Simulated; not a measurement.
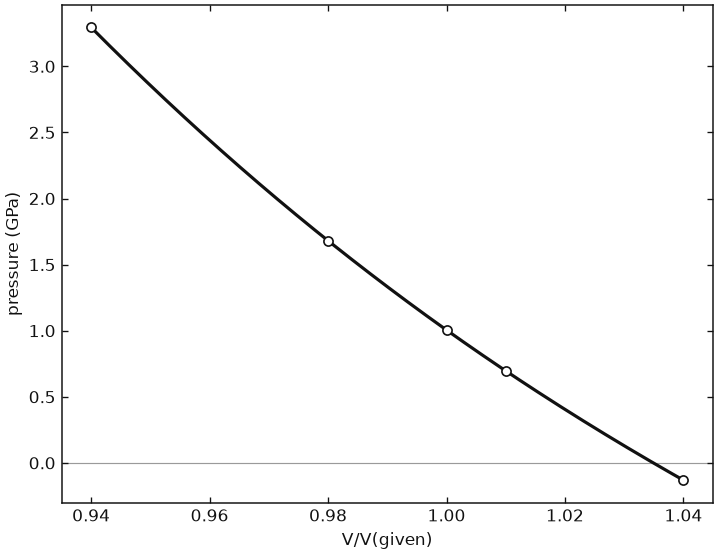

Plotted: pressure against V/V(given).

Computed with an electronic-structure code: periodic Kohn-Sham DFT of a crystal at fixed atoms, scaled to the stated factor times the given cell; pressure positive in compression. Level: LDA.

For which of these solids was it computed?
A. RbCl, Pm-3m (No. 221), 26.2 Å³/atom
B. HfB, Fm-3m (No. 225), 12.3 Å³/atom
C. Ge, Fd-3m (No. 227), 22.6 Å³/atom

Answer. A, RbCl: pressure from −0.131 GPa to 3.295 GPa. The others give: HfB, pressure from 4.8 GPa to 35.9 GPa; Ge, pressure from −4.552 GPa to 3.416 GPa.

For Ge, limits of the calculation: small gap, it may come from the mesh.

For HfB, limits of the calculation: no spin-orbit coupling on heavy atoms; the volumes run don't bracket the minimum of the energy, so any equilibrium value is extrapolated.

For RbCl, limits of the calculation: PAW files made with PBE.

Cost: 21 timed runs behind this (inputs of 2 atoms) took 1.9 to 15 s of wall time each (median 3.3 s), on one thread of various Arm Neoverse and Intel Xeon processors. The hosts were shared, and the program was a development build.
